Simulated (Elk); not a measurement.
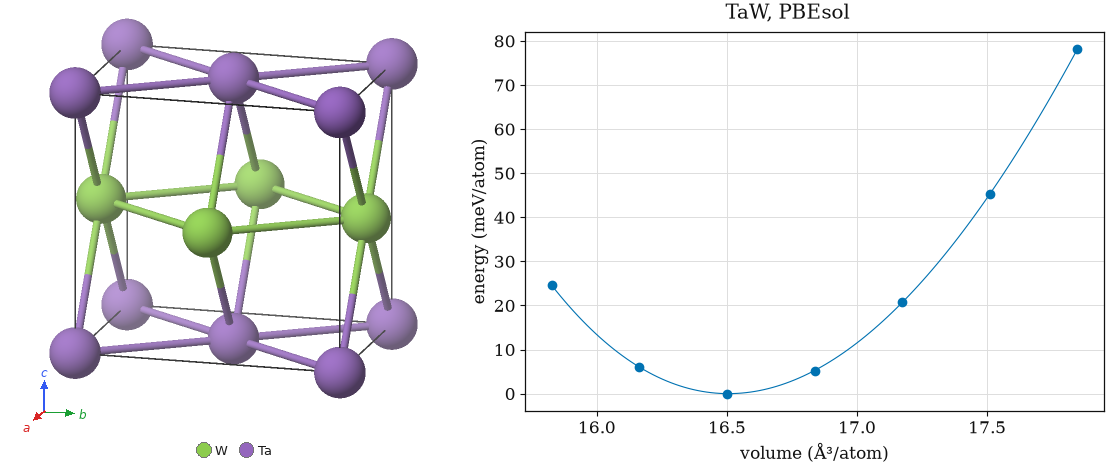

Plotted: energy against volume for TaW, space group Cmmm (No. 65). The conventional cell is drawn beside the plot.

Starting cell:
```xyz
2
Lattice="1.6141 -2.3070 0.0000 1.6141 2.3070 0.0000 0.0000 0.0000 4.5214" Properties=species:S:1:pos:R:3 pbc="T T T"
W     1.6141    0.0000    2.2607
Ta    0.0000    0.0000    0.0000
```

Method: all-electron LAPW DFT, no spin polarisation; energies at scaled volumes of the given cell, shape and fractions fixed, counted from the fit's minimum, third-order Birch-Murnaghan fit (Elk 11.2.3 (patched build)). Level: PBEsol.

```json
{"setting": "k mesh", "value": "10×10×6"}
{"setting": "occupations", "value": "Fermi–Dirac"}
{"setting": "smearing width", "value": "0.05 eV"}
{"setting": "potentials", "value": "APW+lo converged"}
{"setting": "program settings", "value": "rgkmax 10"}
```

This calculation gives: equilibrium volume 16.51 Å³/atom and bulk modulus 262 GPa.

Now the level changes from PBEsol to LDA. Predict the effect.

The equilibrium volume falls from 16.51 to 16.16 Å³/atom (−2.1 %) and the bulk modulus rises from 262 to 274 GPa (+4.6 %).

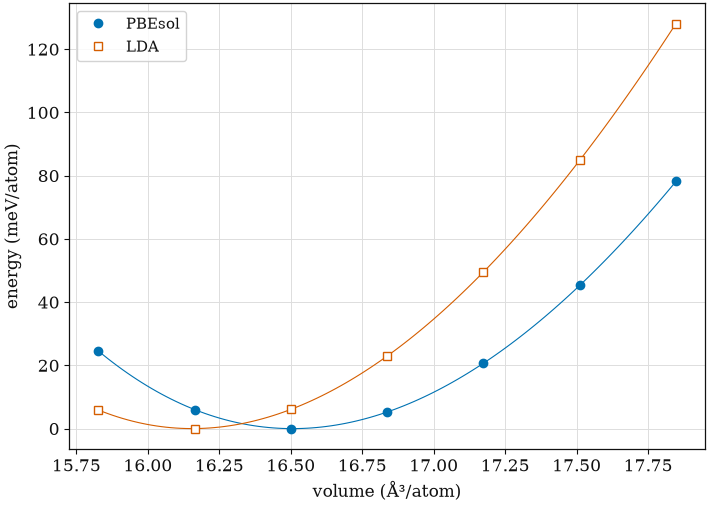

The two results together.

For both, limits of the calculation: shape and atomic fractions are frozen while scaling, which makes layered, chain and framework solids too stiff.

V0 and the bulk modulus come from third-order Birch–Murnaghan fits.

Wall-clock times with 2 atoms in the input: PBEsol single point, 39 min on 2 threads of Arm Neoverse V1; LDA equation of state, 54 min on 2 threads of Intel Xeon at 2.5 GHz (Skylake/Cascade Lake). Launch command: `OMP_NUM_THREADS=2 elk`. Each time covers all that its run computed. The hosts were shared with other jobs, which can slow a run.
